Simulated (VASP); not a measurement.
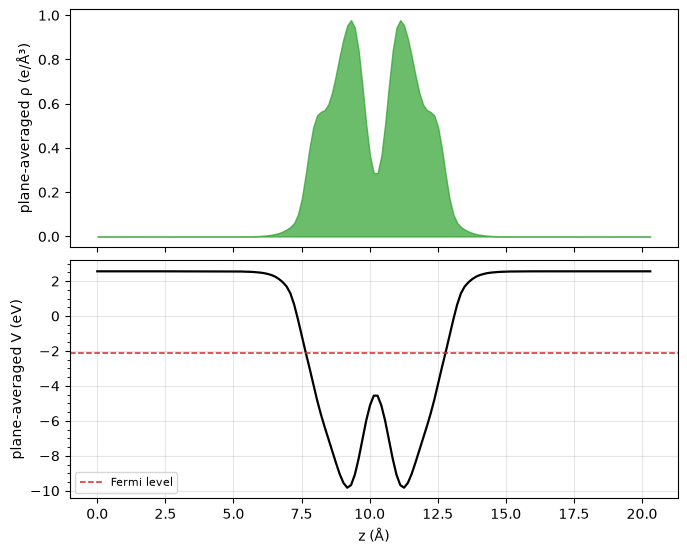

Figure 1: Ge (slab). Plane average of the electrostatic potential (local pseudopotential plus Hartree) felt by an electron and of the valence electron density across the slab.

Theory: Kohn-Sham DFT of a periodic cell, PBEsol, VASP PAW PBE potentials, recommended in VASP 6.6.1.

> How far above the Fermi level of the calculation is the vacuum level?

4.7 eV.

> What are the slab's thickness and the vacuum gap?

The outermost nuclei are 4.4 Å apart, in 6 atomic planes; the rest of the cell's height, 16.1 Å, is vacuum.

Cost: the VASP run behind this took 4.5 min on 8 MPI ranks of Intel Xeon Platinum 8488C (Sapphire Rapids). The command was `mpirun -np 8 vasp_std > vasp.out`. The host was shared with other jobs, which can slow a run.
